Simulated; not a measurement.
## Electronic structure of Eu2Si4Pd3Au in real space

Input

```
crystal:
  lattice:
    - [4.1990072704, 4.1990072704, 0.0]
    - [4.1990072704, -4.1990072704, 0.0]
    - [0.0, 0.0, -9.962412088]
  atoms:
    - { symbol: Au, position: [0.5, 0.0, 1.0] }
    - { symbol: Au, position: [0.0, 0.5, 1.0] }
    - { symbol: Eu, position: [0.25, 0.25, 0.2514370437], spin: 7.26 }
    - { symbol: Eu, position: [0.75, 0.75, 0.2514370437], spin: 7.26 }
    - { symbol: Eu, position: [0.25, 0.75, 0.7485629563], spin: 7.26 }
    - { symbol: Eu, position: [0.75, 0.25, 0.7485629563], spin: 7.26 }
    - { symbol: Pd, position: [0.5, 0.5, 0.5] }
    - { symbol: Pd, position: [0.0, 0.0, 0.5] }
    - { symbol: Pd, position: [0.5, 0.5, 1.0] }
    - { symbol: Pd, position: [0.0, 0.0, 1.0] }
    - { symbol: Pd, position: [0.5, 0.0, 0.5] }
    - { symbol: Pd, position: [0.0, 0.5, 0.5] }
    - { symbol: Si, position: [0.75, 0.25, 0.1361370717] }
    - { symbol: Si, position: [0.25, 0.75, 0.1361370717] }
    - { symbol: Si, position: [0.25, 0.25, 0.6271386633] }
    - { symbol: Si, position: [0.75, 0.75, 0.6271386633] }
    - { symbol: Si, position: [0.25, 0.25, 0.8638629283] }
    - { symbol: Si, position: [0.75, 0.75, 0.8638629283] }
    - { symbol: Si, position: [0.25, 0.75, 0.3728613367] }
    - { symbol: Si, position: [0.75, 0.25, 0.3728613367] }
basis:
  ecutwfc: 420
kpoints:
  mp_grid: { grid: [4, 4, 2] }
hamiltonian:
  xc: pbesol
scf:
  occupations: { method: gaussian, width: 0.05 }
  lower_state_search: "off"
output:
  forces: true
  stress: true
  eigenvalues: true
  populations: true
  hubbard: { sites: [{ species: Eu, l: f }] }
  write_density: true
  write_potential: true
  elf: true
  volumetric_format: npy
magnetization:
  spin_polarized: true
```

Run with:

```sh
dft run input.yaml --threads 8 --pin off --max-ram 14336MiB --backend cpu --events-out ev --progress --plain --runs-dir out
```

Space group P-4m2; a cell that goes back to a database of computed crystals (as listed there, or changed since), not necessarily the ambient phase; no Hubbard U on the f states and no spin–orbit coupling; spin-polarised.

All numbers below come from DFT PBEsol, scalar-relativistic, plane waves, PAW.

The density is the valence pseudo-density of a PAW calculation; it isn't the true density close to the nuclei.

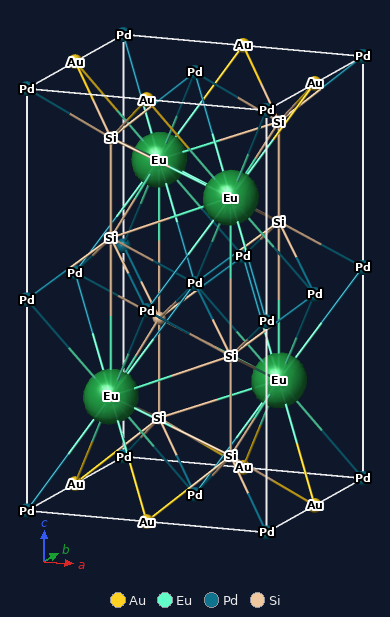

Figure 1. Isosurface of the spin density at +1.5 e/Å³ (green), seen slightly off an axis. Sticks mark near contacts.

Where is the spin, and how is it ordered?

The largest spin moments sit on Eu: +6.6 μB (×4) in one cell of 20 atoms: parallel moments (a ferromagnetic arrangement) in this solution. The cell of the calculation (20 atoms) carries 27.3 μB of net spin moment.

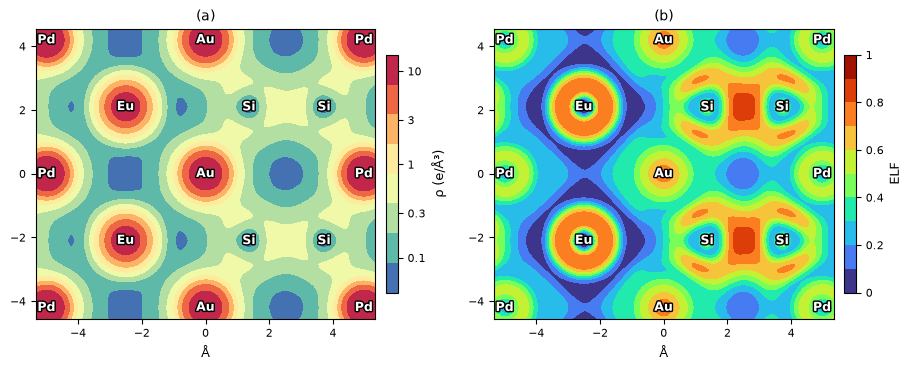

Figure 2. (a) valence pseudo-density; (b) ELF on the (11̄0) plane of the calculation cell.

What does the map show?

The plane passes through Au, Eu, Pd and Si nuclei. Si–Si (2.36 Å): ρ is about 0.5 e/Å³ halfway; the ELF peaks at about 0.85 between the atoms. Si–Pd (2.45 Å): ρ at the midpoint is about 0.47 e/Å³; the ELF peaks at about 0.70 in the valence shell of Si, 0.9 Å from its nucleus, and drops to about 0.30 between the two atoms. Si–Au (2.50 Å): the density is about 0.5 e/Å³ at the midpoint; the ELF peaks at about 0.70 in the valence shell of Si, 0.9 Å from its nucleus, and drops to about 0.35 between the two atoms. Eu–Pd (3.25 Å): the density is about 0.14 e/Å³ at the midpoint; the ELF is about 0.15 at the midpoint; no localised pair shows between them. Eu–Au (3.27 Å): ρ at the midpoint is about 0.15 e/Å³; the ELF is about 0.15 at the midpoint (no localised pair shows between them). Between the atoms the lowest density in this plane is 0.06 e/Å³. The features right at Au, Eu and Pd lie inside the PAW spheres, where the map follows smoothed inner orbitals and isn't to be read closely.

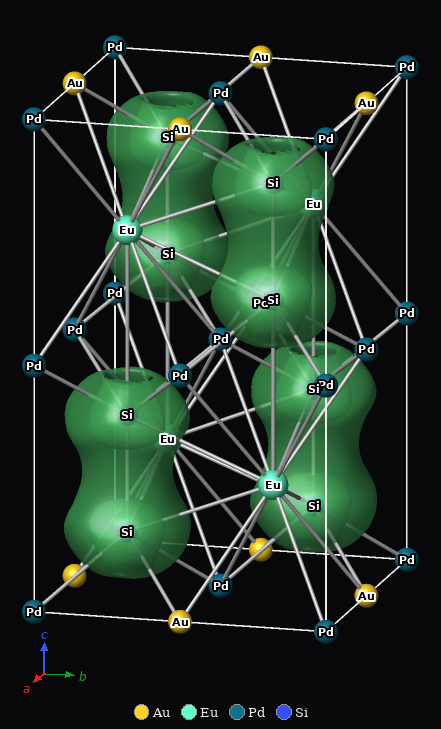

Figure 3. Isosurface of the ELF at 0.6 (green), seen slightly off an axis. Core shells and regions of very low density are left out. Sticks mark near contacts.

Describe the localisation domains.

The surface consists of four regions between bonded Si–Si atoms, counted in one cell of 20 atoms. Regions shared between cells count once.

Metal or insulator at this level of theory?

It is metallic or semimetallic at this level of theory: no gap opens.

The PBEsol single point behind this (20 atoms in its input) took 61 s of wall time on 8 threads of Arm Neoverse V1, with a peak memory of 2.8 GiB. The host was shared, and the program was a development build.
